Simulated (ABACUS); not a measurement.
**Single-point calculation at one volume of an equation of state of Sr (part 2 of 2)**

The same run, continued: Sr (Im-3m, 1 atom in the cell); Kohn-Sham DFT of a periodic cell, PBE, PseudoDojo NC SR 0.4.1 PBE standard, no spin polarisation (ABACUS 3.10.1); cutoff 925.19 eV, 8×8×8 k-mesh, fermi-dirac of 0.05 eV. The structure derives from an entry of the Crystallography Open Database. It belongs to a series of runs on one base structure; here: volume scaled by 1.06.

Geometry of the input (Å; fractional positions):
```
-2.4828  2.4828  2.4828
2.4828  -2.4828  2.4828
2.4828  2.4828  -2.4828
Sr 0.0000  0.0000  0.0000
```

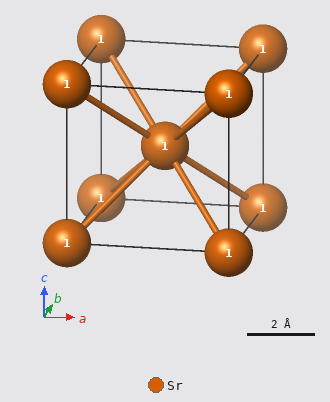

The structure as given in the input (ball-and-stick view of the cell 2 times as large as that of the calculation, set on its symmetry axes, seen at an oblique angle; atoms are numbered from 1 in the order of the input).

Log, continued:
```
 PW ALGORITHM --------------- ION=   1  ELEC=   1--------------------------------
 Notice: Threshold on eigenvalues was too large.
 hsover_error=0.1 > DRHO=0.00104017
 Origin diag ethr = 0.01
 New diag ethr = 1.04017e-05

 Density error is 0.00101633239964
                          Error Threshold = 1.04017439831e-05
----------------------------------------------------------
     Energy           Rydberg                 eV
----------------------------------------------------------
 E_KohnSham     -68.4649113335       -931.5129071999
 E_Harris       -68.5515478405       -932.6916573505
 E_Fermi        0.3275820839         4.4569829035
----------------------------------------------------------

 PW ALGORITHM --------------- ION=   1  ELEC=   2--------------------------------

 Density error is 0.000195936526895
                          Error Threshold = 1.01633239964e-05
----------------------------------------------------------
     Energy           Rydberg                 eV
----------------------------------------------------------
 E_KohnSham     -68.4650641775       -931.5149867499
 E_Harris       -68.4965686252       -931.9436267502
 E_Fermi        0.3263667618         4.4404475985
----------------------------------------------------------

 PW ALGORITHM --------------- ION=   1  ELEC=   3--------------------------------

 Density error is 1.32686687125e-06
                          Error Threshold = 1.95936526895e-06
----------------------------------------------------------
     Energy           Rydberg                 eV
----------------------------------------------------------
 E_KohnSham     -68.4650799322       -931.5152011035
 E_Harris       -68.4638529207       -931.4985067560
 E_Fermi        0.3257330844         4.4318259745
----------------------------------------------------------

 PW ALGORITHM --------------- ION=   1  ELEC=   4--------------------------------

 Density error is 2.8593671715e-08
                          Error Threshold = 1.32686687125e-08
----------------------------------------------------------
     Energy           Rydberg                 eV
----------------------------------------------------------
 E_KohnSham     -68.4650803724       -931.5152070925
 E_Harris       -68.4656369945       -931.5227803247
 E_Fermi        0.3257220504         4.4316758500
----------------------------------------------------------

 PW ALGORITHM --------------- ION=   1  ELEC=   5--------------------------------

 Density error is 1.07044717374e-08
                          Error Threshold = 2.8593671715e-10
----------------------------------------------------------
     Energy           Rydberg                 eV
----------------------------------------------------------
 E_KohnSham     -68.4650803794       -931.5152071873
 E_Harris       -68.4646471543       -931.5093128578
 E_Fermi        0.3257171833         4.4316096301
----------------------------------------------------------

 PW ALGORITHM --------------- ION=   1  ELEC=   6--------------------------------

 Density error is 1.00611163623e-09
                          Error Threshold = 1.07044717374e-10
----------------------------------------------------------
     Energy           Rydberg                 eV
----------------------------------------------------------
 E_KohnSham     -68.4650803797       -931.5152071926
 E_KS(sigma->0) -68.4646580682       -931.5094613498
 E_Harris       -68.4649422871       -931.5133283455
 E_band         -10.6166278768       -144.4466326705
 E_one_elec     -27.7020274377       -376.9054193055
 E_Hartree      14.6130121464        198.8202301344
 E_xc           -16.5917383521       -225.7421813131
 E_Ewald        -38.7834821134       -527.6763450229
 E_entropy(-TS) -0.0008446230        -0.0114916854
 E_descf        0.0000000000         0.0000000000
 E_exx          0.0000000000         0.0000000000
 E_Fermi        0.3257187612         4.4316310981
----------------------------------------------------------

 charge density convergence is achieved
 final etot is -931.51520719 eV
 EFERMI = 4.4316310981 eV

 STATE ENERGY(eV) AND OCCUPATIONS    NSPIN == 1
 1/8 kpoint (Cartesian) = 0.0000 0.0000 0.0000 (3925 pws)
       1       -32.3960     0.00390625
       2       -14.2928     0.00390625
       3       -14.2928     0.00390625
       4       -14.2928     0.00390625
       5       0.945561     0.00390625
       6        6.67300    1.32871e-22
       7        6.67300    1.32871e-22
       8        6.67300    1.32871e-22
       9        7.87727    4.60574e-33

 2/8 kpoint (Cartesian) = 0.025174 -0.025174 0.0000 (3945 pws)
       1       -32.3946      0.0468750
       2       -14.3129      0.0468750
       3       -14.2996      0.0468750
       4       -14.2928      0.0468750
       5        1.18409      0.0468750
       6        6.47500    8.36553e-20
       7        6.49317    5.81635e-20
       8        6.89771    1.78178e-23
       9        7.64822    5.39518e-30

 3/8 kpoint (Cartesian) = 0.050347 -0.050347 0.0000 (3921 pws)
       1       -32.3915      0.0468750
       2       -14.3607      0.0468750
       3       -14.3158      0.0468750
       4       -14.2926      0.0468750
       5        1.85518      0.0468750
       6        5.81827    4.23386e-14
       7        6.07842    2.32862e-16
       8        7.55123    3.75332e-29
       9        7.64704    5.52391e-30

 4/8 kpoint (Cartesian) = 0.075521 -0.075521 0.0000 (3908 pws)
       1       -32.3882      0.0468750
       2       -14.4076      0.0468750
       3       -14.3320      0.0468750
       4       -14.2925      0.0468750
       5        2.80111      0.0468750
       6        5.03772    2.54961e-07
       7        5.75542    1.48827e-13
       8        7.73834    8.89634e-31
       9        8.12815    3.65887e-34

 5/8 kpoint (Cartesian) = 0.10069 0.10069 0.20139 (3918 pws)
       1       -32.3869      0.0234375
       2       -14.4268      0.0234375
       3       -14.3387      0.0234375
       4       -14.2925      0.0234375
       5        3.48250      0.0234375
       6        4.51253     0.00387876
       7        5.63643    8.03892e-13
       8        7.65778    2.22826e-30
       9        8.29586    6.39250e-36

 6/8 kpoint (Cartesian) = 0.050347 -0.025174 -0.025174 (3932 pws)
       1       -32.3924      0.0937500
       2       -14.3458      0.0937500
       3       -14.3072      0.0937500
       4       -14.2976      0.0937500
       5        1.64086      0.0937500
       6        6.07168    5.32998e-16
       7        6.16450    8.32664e-17
       8        7.33743    5.40140e-27
       9        7.46345    4.34469e-28

[... levels at 2 further k points ...]

------------------------------------------------------------------------------------------
 TOTAL-FORCE (eV/Angstrom)
------------------------------------------------------------------------------------------
                       Sr1         0.0000000000         0.0000000000         0.0000000000
------------------------------------------------------------------------------------------

----------------------------------------------------------------
 TOTAL-STRESS (KBAR)
----------------------------------------------------------------
       -11.5813912391         0.0000000000         0.0000000000
         0.0000000000       -11.5813912391        -0.0000000000
        -0.0000000000        -0.0000000000       -11.5813912391
----------------------------------------------------------------
 TOTAL-PRESSURE: -11.581391 KBAR

 --------------------------------------------
 !FINAL_ETOT_IS -931.5152071925515429 eV
 --------------------------------------------
```

Standard output:
```
ABACUS v3.10.1

               Atomic-orbital Based Ab-initio Computation at UStc

%%%%%%%%%%%%%%%%%%%%%%%%%%%%%%%%%%%%%%%%%%%%%%%%%%%%%%%%%%%%%%%%%%%%%%%%%%%%%%%%%%%%%%%%%%%%%%%%%%%%%%%%%
 Warning: the number of valence electrons in pseudopotential > 2 for Sr: [Kr] 5s2
 Pseudopotentials with additional electrons can yield (more) accurate outcomes, but may be less efficient.
 If you're confident that your chosen pseudopotential is appropriate, you can safely ignore this warning.
%%%%%%%%%%%%%%%%%%%%%%%%%%%%%%%%%%%%%%%%%%%%%%%%%%%%%%%%%%%%%%%%%%%%%%%%%%%%%%%%%%%%%%%%%%%%%%%%%%%%%%%%%

 UNIFORM GRID DIM        : 45 * 45 * 45
 UNIFORM GRID DIM(BIG)   : 45 * 45 * 45
 ---------------------------------------------------------
 Self-consistent calculations for electrons
 ---------------------------------------------------------
 SPIN    KPOINTS         PROCESSORS  THREADS
 1       29              4           4
 ---------------------------------------------------------
 Use plane wave basis
 ---------------------------------------------------------
 ELEMENT NATOM       XC
 Sr      1
 ---------------------------------------------------------
 Initial plane wave basis and FFT box
 ---------------------------------------------------------
 -------------------------------------------
 SELF-CONSISTENT :
 -------------------------------------------
 START CHARGE      : atomic
 ITER       ETOT/eV          EDIFF/eV         DRHO     TIME/s
 DA1     -9.31512907e+02   0.00000000e+00   1.0163e-03   5.21
 DA2     -9.31514987e+02  -2.07954992e-03   1.9594e-04   1.26
 DA3     -9.31515201e+02  -2.14353600e-04   1.3269e-06   1.46
 DA4     -9.31515207e+02  -5.98905518e-06   2.8594e-08   1.67
 DA5     -9.31515207e+02  -9.47462266e-08   1.0704e-08   1.74
 DA6     -9.31515207e+02  -5.29678483e-09   1.0061e-09   1.23
----------------------------------------------------------------
 TOTAL-STRESS (KBAR)
----------------------------------------------------------------
       -11.5813912391         0.0000000000         0.0000000000
         0.0000000000       -11.5813912391        -0.0000000000
        -0.0000000000        -0.0000000000       -11.5813912391
----------------------------------------------------------------
 TOTAL-PRESSURE: -11.581391 KBAR
```

Summary:

```tsv
quantity	value
outcome	converged
space group (tolerance 0.01 Å)	Im-3m (229)
electrons treated	10
free energy	−931.5152 eV
Fermi energy	4.432 eV
gap on the k-point mesh	none (metallic)
pressure	−1.16 GPa
largest force (length of the vector)	under 0.001 eV/Å
wall time	15 s (CPU time 56 s)
peak memory	0.32 GiB
```

Hardware: 4 MPI ranks of AMD EPYC 7571. The host was shared with other jobs.
